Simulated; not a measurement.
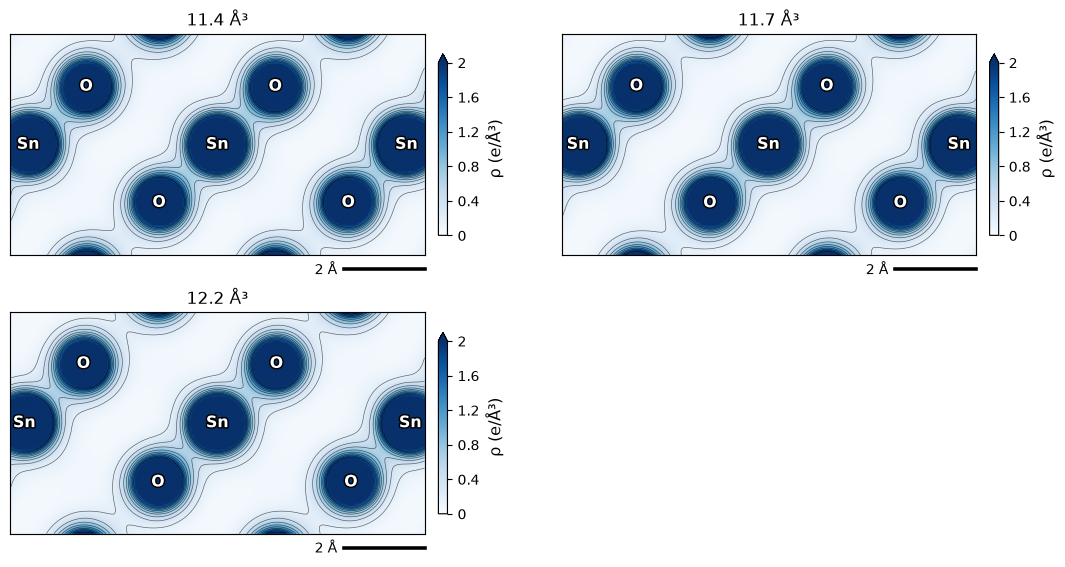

SnO2. The valence pseudo-density of cells scaled evenly to different volumes (given per atom above each panel), on the (001) plane of each (indices in the axes of the cell below), at one length scale and on one colour scale.

Computed with an electronic-structure code, Kohn-Sham DFT of a periodic cell, PBE, built-in PAW.

The largest cell:

```yaml
crystal:
  lattice:
    - [4.76938, 0.00000, 0.00000]
    - [0.00000, 4.76938, 0.00000]
    - [0.00000, 0.00000, 3.20760]
  atoms:
    - { symbol: Sn, position: [0.50000, 0.50000, 0.50000] }
    - { symbol: Sn, position: [0.00000, 0.00000, 0.00000] }
    - { symbol: O, position: [0.80710, 0.19290, 0.50000] }
    - { symbol: O, position: [0.69290, 0.69290, 0.00000] }
    - { symbol: O, position: [0.19290, 0.80710, 0.50000] }
    - { symbol: O, position: [0.30710, 0.30710, 0.00000] }
```

| volume (Å³/atom) | Sn–O contact in the plane (Å) | ρ at its midpoint (e/Å³) | pressure (GPa) | gap on the mesh (eV) | 
| --- | --- | --- | --- | --- |
| 11.45 | 2.030 | 0.700 | 21.5 | 1.77 | 
| 11.68 | 2.044 | 0.680 | 16.0 | 1.52 | 
| 11.92 | 2.058 | ? | ? | ? | 
| 12.16 | 2.071 | 0.642 | 6.7 | 1.05 | 

### What values belong in the row with question marks?

Over the known rows ln ρ falls by 2.11 per Å of Sn–O distance (a least-squares line), which gives 0.660 e/Å³ at 2.058 Å; the calculation gives 0.661 e/Å³. For the pressure, a straight line in volume between the neighbouring rows gives 11.3 GPa; the calculation gives 11.1. For the gap on the mesh, a straight line in volume between the neighbouring rows gives 1.29 eV; the calculation gives 1.28.

Timing: 4 timed runs behind this (PBE single point; inputs of 6 atoms) took 4 to 4.2 s of wall time each, on 2 threads of Intel Xeon Platinum 8259CL (Skylake/Cascade Lake). Launch command: `dft run input.yaml --threads 2 --pin off --max-ram 5120MiB --backend cpu --events-out ev --progress --plain --runs-dir out`. The hosts were shared, and the program was a development build.
